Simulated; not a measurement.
A periodic structure is given below.

```
Mg O
1.0
     4.25370    0.00000    0.00000
     0.00000    4.25370    0.00000
     0.00000    0.00000    4.25370
Mg O
4 4
Cartesian
  0.0000 0.0000 0.0000
  0.0000 2.1269 2.1269
  2.1269 0.0000 2.1269
  2.1269 2.1269 0.0000
  0.0000 2.1269 0.0000
  0.0000 0.0000 2.1269
  2.1269 2.1269 2.1269
  2.1269 0.0000 0.0000
```

### Interpret the file: composition, symmetry and coordination.

The structure is one of MgO. The space group is Fm-3m (No. 225); the lattice is face-centred cubic. The prototype is rock salt (NaCl type). Cell content 4 Mg, 4 O; Z = 4. Each Mg atom is coordinated by six O in an octahedral arrangement at 2.13 Å. The O atoms are each bonded to six Mg in an octahedral arrangement at 2.13 Å. The bonds build a three-dimensional framework.

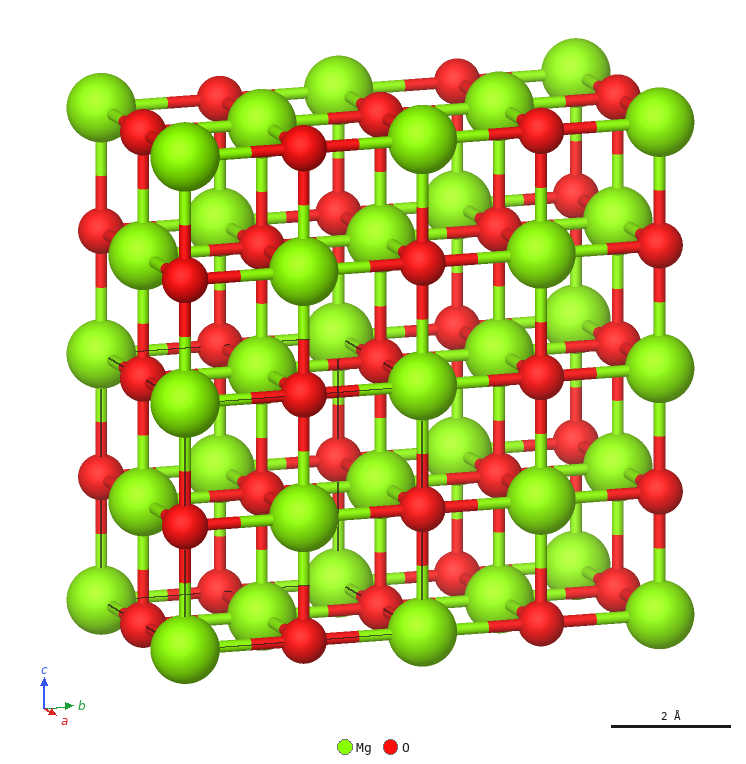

Structure drawing (ball-and-stick), viewed slightly off an axis. Shown are 1×2×2 repeats of the conventional unit cell, one of them outlined in solid lines. Colours: magnesium green, oxygen red.

Provenance: a structure based on an entry of the Crystallography Open Database. Earlier steps of the study, as a rule a relaxation of our own, may have changed the cell and positions, so they can lie some per cent off the listed ones. It was run through an electronic-structure code as a DFT input.

A run of the PBE single point behind this (4 atoms in its input) took 0.66 s on 4 threads of Intel Xeon Platinum 8488C (Sapphire Rapids), with a peak memory of 0.4 GiB. The command was `dft run input.yaml --threads 4 --pin off --max-ram 12288MiB --backend cpu --events-out ev --progress --plain --runs-dir out`. The host was shared, so the time is rough. The program was a development build.
